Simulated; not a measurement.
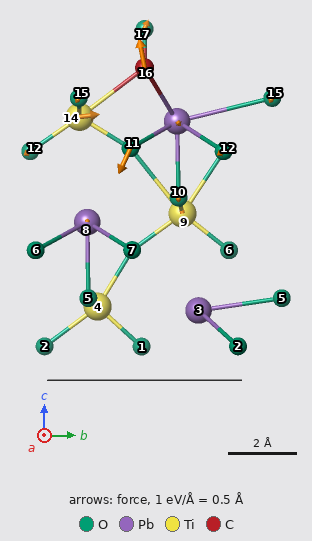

Starting geometry of a slab of composition Ti3Pb3CO10 (cut from the P4mm phase) with the computed forces as orange arrows. A ball-and-stick model of the cell of the calculation, outlined in the plane, without the vacuum (origin shifted), seen along the a axis.

Case: CO put at a hollow Pb-Ti-Pb site. The slab is the (1 0 1) face of TiPbO3 with CO on it. 7 atoms are held fixed.

Level of theory: DFT PBEsol, scalar-relativistic, plane waves, PAW. (plane-wave cutoff 420 eV; k-point mesh 7 × 5 × 1; occupations gaussian; smearing width 0.05 eV; no spin polarisation; dipole correction; atoms relaxed in a fixed cell; force threshold 0.03 eV/Å; at most 70 steps)

Question: Is this structure relaxed? If not, where do the atoms go?

Answer: It isn't relaxed: the largest force vector, on the C atom, is 1.80 eV/Å. The final displacements follow the starting forces only in part (cosine between the two patterns 0.31). The largest move is that of the C atom, 1.63 Å at 64° to the normal (+c side). By element the largest moves are C 1.63 Å, O 1.53 Å, Pb 0.04 Å, Ti 0.01 Å. The cell doesn't change. Some distances before and after: C–Pb 2.681 → 3.900 Å, C–Ti 2.418 → 2.220 Å, O–Pb 2.908 → 2.751 Å, O–Pb 2.536 → 2.467 Å. Near contacts open, among them: C–Pb (2.68 → 3.90 Å). Bond angles that change, for instance: Ti–C–O 127.1° → 173.5°, O–Ti–C 68.8° → 111.5°, O–Ti–C 177.7° → 135.3°. After 13 geometry steps the energy has fallen by 0.916 eV per cell of the calculation. The largest force component left free by the constraints goes from 1.8 to 0.023 eV/Å. The run may lie on a higher electronic state than the lowest, so the end point isn't shown to be the ground-state structure.

Limits of the set-up: the periodic images lie only 3.9 Å apart, so the values are limited by the cell's size.

Timing: the PBEsol relaxation behind this (17 atoms in its input) took 24 min (wall time) on 2 threads of Intel Xeon at 2.5 GHz (Skylake/Cascade Lake), with a peak memory of 1.3 GiB. The command was `dft run input.yaml --threads 2 --pin off --max-ram 5120MiB --backend cpu --events-out ev --progress --plain --runs-dir out`. The host was shared, so the time is rough. The program was a development build.
